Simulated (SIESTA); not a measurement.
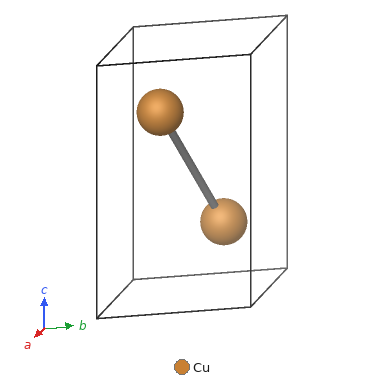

System: Cu, space group P6_3/mmc (No. 194). The picture shows the conventional cell.

Structure:
```yaml
crystal:
  lattice:
    - [2.53410, 0.00000, 0.00000]
    - [-1.26705, 2.19459, 0.00000]
    - [0.00000, 0.00000, 4.11257]
  atoms:
    - { symbol: Cu, position: [0.66667, 0.33333, 0.75000] }
    - { symbol: Cu, position: [0.33333, 0.66667, 0.25000] }
```

Method: DFT in numerical atomic orbitals with pseudopotentials, no spin polarisation; energies at scaled volumes of the given cell, shape and fractions fixed, counted from the fit's minimum, third-order Birch-Murnaghan fit (SIESTA 5.4.2). Level: LDA.

k mesh 12×12×7; occupations Fermi–Dirac; smearing width 0.05 eV; potentials PseudoDojo 0.4 standard, converted to PSML, two zetas on semicore shells; program settings basis DZP, mesh cutoff 800 Ry.

What does the calculation give for the energy and pressure against volume? The volume takes the values 10.75, 10.98, 11.21, 11.44, 11.66, 11.89, 12.12 Å³/atom.

A third-order Birch–Murnaghan fit gives V0 = 10.89 Å³/atom, B0 = 198 GPa and B′ = 5.4. The energy is 1.12 meV/atom at volume 10.75 Å³/atom and 68.60 meV/atom at 12.12 Å³/atom; the lowest computed point is at volume 10.98 Å³/atom (0.48 meV/atom), and no other minimum shows. The pressure falls from 2.52 GPa at volume 10.75 Å³/atom to −15.94 GPa at 12.12 Å³/atom, and changes sign near 10.89 Å³/atom.

| volume (Å³/atom) | energy (meV/atom) | pressure (GPa) |
| --- | --- | --- |
| 10.75 | 1.12 | 2.52 |
| 10.98 | 0.48 | −1.54 |
| 11.21 | 5.37 | −5.29 |
| 11.44 | 15.28 | −8.54 |
| 11.66 | 29.48 | −11.29 |
| 11.89 | 47.39 | −13.73 |
| 12.12 | 68.60 | −15.94 |

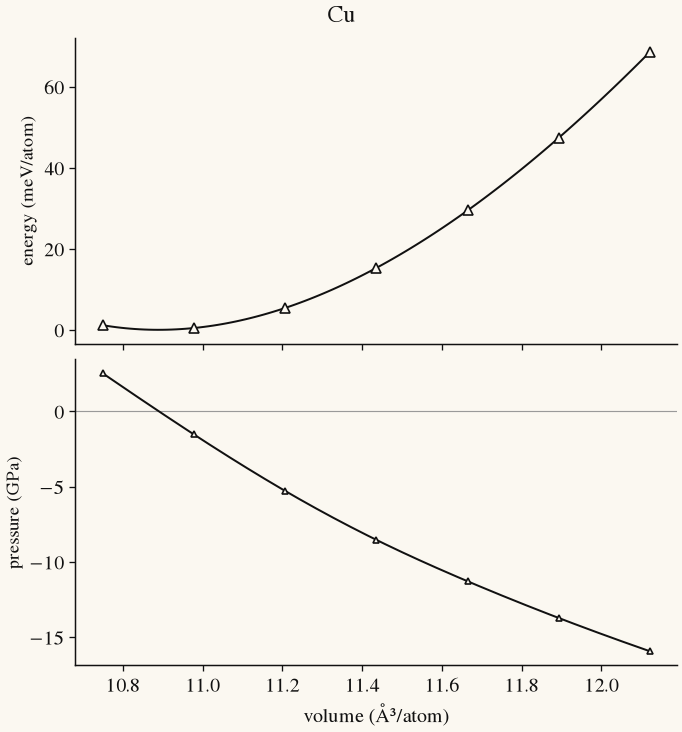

Caveats: mulliken charges mean little with such far-reaching orbitals; short basis over semicore shells; the atomic fractions, and in a volume scan the shape, are frozen while scaling, which makes layered, chain and framework solids too stiff.

Run time: a run of the LDA equation of state behind this (2 atoms in its input) took 5.1 min of wall time on one thread of Arm Neoverse V1. The host was shared, so the time is rough.
